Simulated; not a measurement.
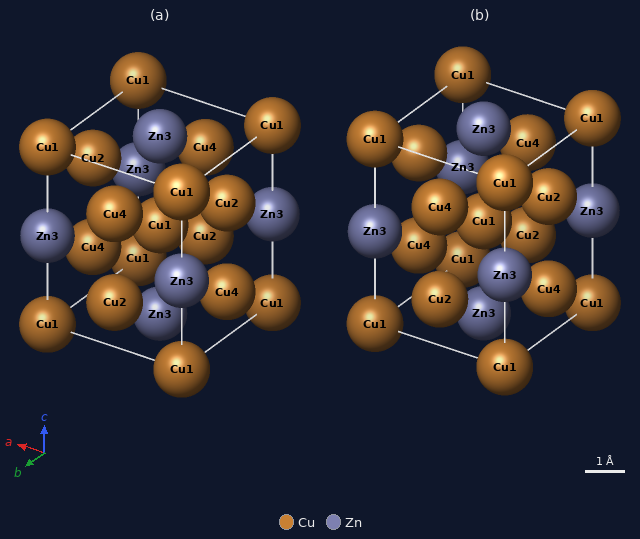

The structure of solid ZnCu3 (set up in I4/mmm) before (left) and after (right) a relaxation, at one scale.

A spheres-only model of the conventional cell (2 times the calculation's cell), seen from a free direction. Lengths and directions refer to the drawn axes.

Case: 1 of 4 Cu sites taken by Zn, cell and atoms relaxed.

All numbers below come from DFT PBEsol, scalar-relativistic, plane waves, PAW. Settings: plane-wave cutoff 420 eV; k-point mesh 14 × 14 × 14; occupations gaussian; smearing width 0.1 eV; no spin polarisation; cell and atoms relaxed; force threshold 0.015 eV/Å; at most 60 steps.

### Describe what moved and what it gained.

Over 6 accepted moves (8 points after the start) the energy falls by 7.5 meV per atom. All forces vanish by symmetry, so only the cell relaxes. The pressure goes from −3.61 to 0.02 GPa. The line search rejected the trial step at point 6 of the run, counted from 0. The SCF was repeated once at an unchanged geometry on a basis and grid sized afresh for the cell, which shifted the energy by 0.3 meV per atom at most. The atoms keep their places relative to the cell (all moves are under 0.005 Å). The volume changes by −2.7 %, with a = b 4.254 → 4.113 Å (−3.3 %), c 5.361 → 5.579 Å (+4.1 %). Some distances before and after: Cu2–Cu4 2.681 → 2.789 Å, Cu1–Zn3 2.681 → 2.789 Å, Cu2–Zn3 2.514 → 2.485 Å, Cu1–Cu2 2.514 → 2.485 Å. The space group stays I4/mmm (No. 139).

Time and hardware: the PBEsol cell relaxation behind this (4 atoms in its input) took 2 min of wall time on one thread of Intel Xeon 6975P-C (Granite Rapids), with a peak memory of 0.68 GiB. Command: `dft run input.yaml --threads 1 --pin off --max-ram 2560MiB --backend cpu --events-out ev --progress --plain --runs-dir out`. The host was shared, and the program was a development build.
